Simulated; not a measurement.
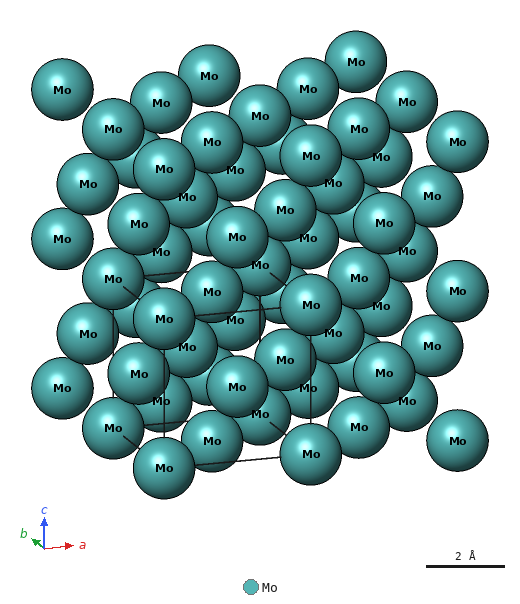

The starting point is a symmetric starting cell of Mo. The picture is a spheres-only view of the conventional cell (4 times the calculation's cell), repeated 2 × 2 × 2 with one cell outlined, seen slightly off an axis. Lengths and directions refer to the drawn axes.

Computed with DFT PBEsol, scalar-relativistic, plane waves, PAW. Set-up: plane-wave cutoff 420 eV; k-point mesh 18 × 18 × 18; occupations gaussian; smearing width 0.1 eV; no spin polarisation.

Change: All lengths are scaled by −2.8 % (volume −8.1 %), the atoms keeping their fractional coordinates. No relaxation follows. The starting cell wasn't computed here and needn't be at equilibrium, so the pressure needn't be due to the change alone.

Question: What is the effect?

Answer: The pressure is 8.9 GPa (not all of it need come from the change, since the unchanged cell can be under pressure at this level too). All forces vanish by symmetry. Some distances before and after: Mo–Mo 2.850 → 2.771 Å. The space group stays Fm-3m (No. 225).

Drawn alike, the variant:

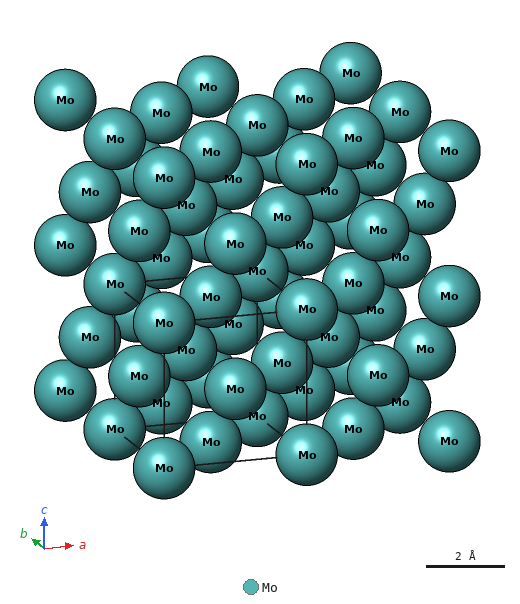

Cost: the PBEsol single point behind this took 4.2 s (wall time) on one thread (processor not recorded). Command: `dft run input.yaml --threads 1 --pin off --max-ram 1331MiB --backend cpu --events-out ev --progress --plain --runs-dir out`. The program was a development build.
